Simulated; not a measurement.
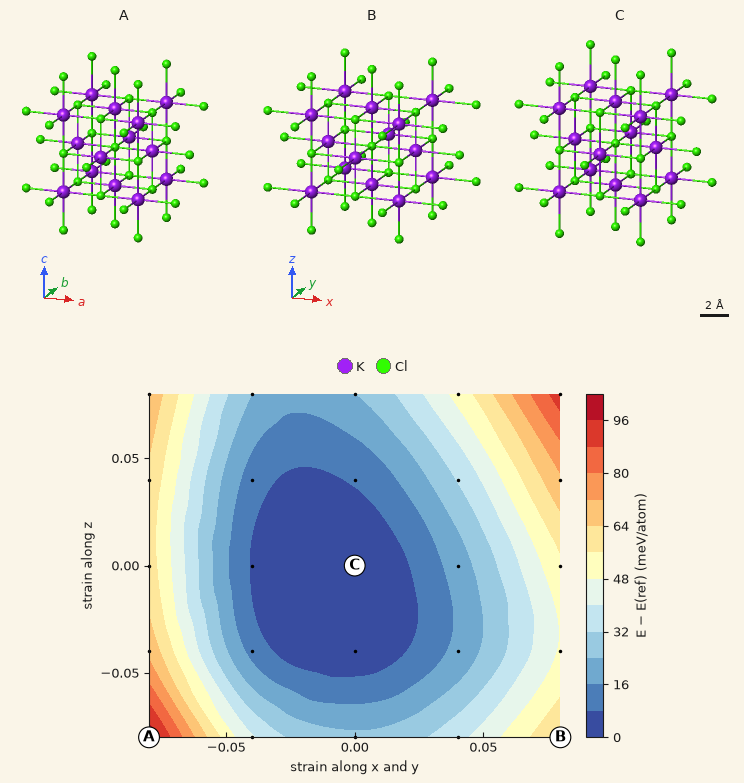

Crystalline KCl (Fm-3m): the cell is strained equally along x and y and separately along z, with the atoms kept at their fractional coordinates. x, y and z are the Cartesian axes of the input. The map is interpolated between the computed points (dots). The lettered frames are marked on it. The picture is a ball-and-stick view of the conventional cell (4 times the calculation's cell), seen slightly off an axis. Lengths and directions refer to the drawn axes.

Theory: DFT PBEsol, scalar-relativistic, plane waves, PAW. Settings: plane-wave cutoff 420 eV; k-point mesh 6 × 6 × 6; occupations gaussian; smearing width 0.05 eV; no spin polarisation. Energies (free energies at the smearing named) are counted from the cell as listed in its source, which wasn't relaxed.

### Describe the energy landscape.

In pairs of (strain along x and y; strain along z): the lowest computed point lies at (0.000, 0.000) (0.0 meV/atom), the highest at (−0.080, −0.080) (101.2 meV/atom). The valley is tilted: raising the in-plane strain is made harder by raising the strain along z. Over the ranges scanned the energy rises more along the first axis, the in-plane strain. The pressure runs from −2.5 GPa at (0.080, 0.080) to 6.9 GPa at (−0.080, −0.080). The frames lie at A (−0.080, −0.080): 101.2 meV/atom, B (0.080, −0.080): 64.0 meV/atom, C (0.000, 0.000): 0.0 meV/atom.

Run times: 25 of the runs behind this (PBEsol single point; inputs of 2 atoms) needed 1.5 to 3.1 s of wall time each (median 2.3 s), on one thread (processor not recorded). The program was a development build.
